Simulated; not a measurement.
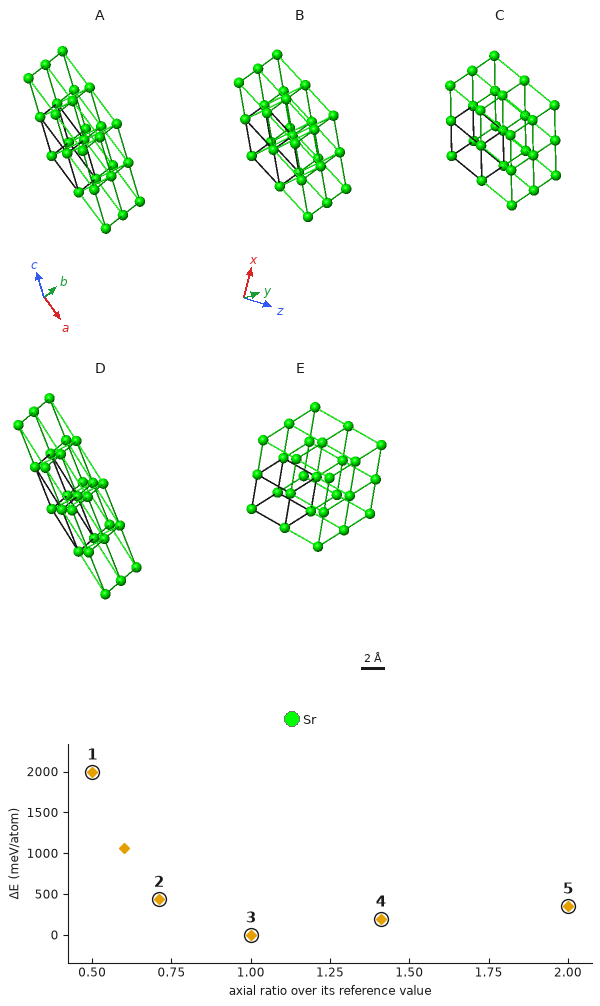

Energy scan for crystalline Sr (Im-3m), in which the ratio of the cell's length along [111] to its lengths across, counted as 1 for the reference, is changed at fixed volume (a trigonal path), with the atoms kept at their fractional coordinates. x, y and z are the Cartesian axes of the input. The frames are shuffled; the numbered points of the plot belong to them. The picture is a ball-and-stick view of the cell of the calculation, repeated 2 × 2 × 2 with one cell outlined, seen slightly off an axis.

All numbers below come from DFT LDA, scalar-relativistic, plane waves, PAW. Set-up: plane-wave cutoff 420 eV; k-point mesh 16 × 16 × 16; occupations gaussian; smearing width 0.15 eV; no spin polarisation. Energies (free energies at the smearing named) are counted from the cell as listed in its source, which wasn't relaxed.

Match the frames to the points.

Answer. Point 1 is frame D (the relative ratio 0.50, 1996 meV/atom); 2 is frame A (the relative ratio 0.71, 437 meV/atom); 3 is frame B (the relative ratio 1.00, 0 meV/atom); 4 is frame C (the relative ratio 1.41, 195 meV/atom); 5 is frame E (the relative ratio 2.00, 354 meV/atom). The lowest computed point lies at the relative ratio 1.00 (0 meV/atom). The unrelaxed reference is under a pressure of −1.8 GPa. The distortion takes the space group from Im-3m to R-3m, except for Pm-3m at 2.00. At the relative ratio 2.00 the cell of the drawing goes a 4.200 → 3.849 Å, b 4.200 → 3.849 Å, c 4.200 → 3.849 Å, α 109.5° → 90.0°, β 109.5° → 90.0°, γ 109.5° → 90.0°.

Run times: 6 of the runs behind this (LDA single point) took 2.2 to 7.8 s of wall time each (median 7.2 s), on one thread (processor not recorded). The program was a development build.
